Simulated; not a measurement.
BiSe (interface cell)

The calculation's input:

```
crystal:
  lattice:
    - [4.3575994152, 0.0, 0.0]
    - [0.0, 6.1625761924, 0.0]
    - [0.0, 0.0, 17.4303976609]
  atoms:
    - { symbol: Bi, position: [0.0, 0.0, 0.0] }
    - { symbol: Bi, position: [0.5, 0.5, 0.125] }
    - { symbol: Se, position: [0.0, 0.5, 0.0] }
    - { symbol: Se, position: [0.5, 0.0, 0.125] }
    - { symbol: Bi, position: [0.0, 0.0, 0.25] }
    - { symbol: Bi, position: [0.5, 0.5, 0.375] }
    - { symbol: Se, position: [0.0, 0.5, 0.25] }
    - { symbol: Se, position: [0.5, 0.0, 0.375] }
    - { symbol: Se, position: [0.0, 0.0, 0.5] }
    - { symbol: Se, position: [0.5, 0.5, 0.625] }
    - { symbol: Bi, position: [0.0, 0.5, 0.5] }
    - { symbol: Bi, position: [0.5, 0.0, 0.625] }
    - { symbol: Se, position: [0.0, 0.0, 0.75] }
    - { symbol: Se, position: [0.5, 0.5, 0.875] }
    - { symbol: Bi, position: [0.0, 0.5, 0.75] }
    - { symbol: Bi, position: [0.5, 0.0, 0.875] }
basis:
  ecutwfc: 420
kpoints:
  mp_grid: { grid: [8, 6, 2] }
hamiltonian:
  xc: pbe
scf:
  occupations: { method: gaussian, width: 0.1 }
output:
  forces: true
  stress: true
  eigenvalues: true
  populations: true
  write_density: true
  write_potential: true
  elf: true
  volumetric_format: npy
relax:
  adjacent_minimum: "off"
  f_tol: 0.02
  max_steps: 45
  cell: { fix: [a, b, alpha, beta, gamma], stress_tol: 0.1 }
```

Command:

```sh
dft run input.yaml --threads 2 --pin off --max-ram 5120MiB --backend cpu --events-out ev --progress --plain --runs-dir out
```

The fields are those of the run's last geometry, not of the input's.

Computed pressure about −2 GPa in this cell.

Computed with an electronic-structure code, DFT PBE, scalar-relativistic, plane waves, PAW.

What will maps of the valence pseudo-density and electron localisation function show?

Answer. Bi–Se (2.96 Å): ρ at the midpoint is about 0.29 e/Å³; the ELF is about 0.45 at the midpoint and 0.35 at its lowest between the atoms.
Bi–Bi (3.10 Å): the density is about 0.29 e/Å³ at the midpoint; the ELF reaches about 0.55 near the midpoint.
Bi–Se (3.05 Å): the density is about 0.24 e/Å³ at the midpoint; the ELF is about 0.40 at the midpoint.

Metal or insulator at this level of theory?

Answer. It has no gap at the Fermi level in this calculation.

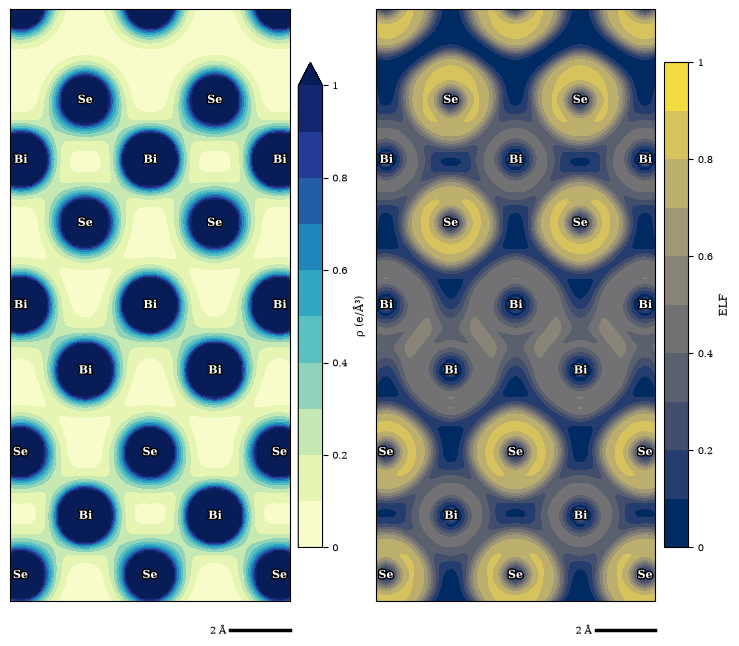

Computed valence pseudo-density and electron localisation function on the (010) plane of the calculation cell, in this order. 

In a PAW calculation such maps are meaningful between the atoms, not at the nuclei.

Run time: the PBE cell relaxation behind this (16 atoms in its input) took 12 min (wall time) on 2 threads of Intel Xeon Platinum 8488C (Sapphire Rapids), with a peak memory of 2.4 GiB. The host was shared, and the program was a development build.
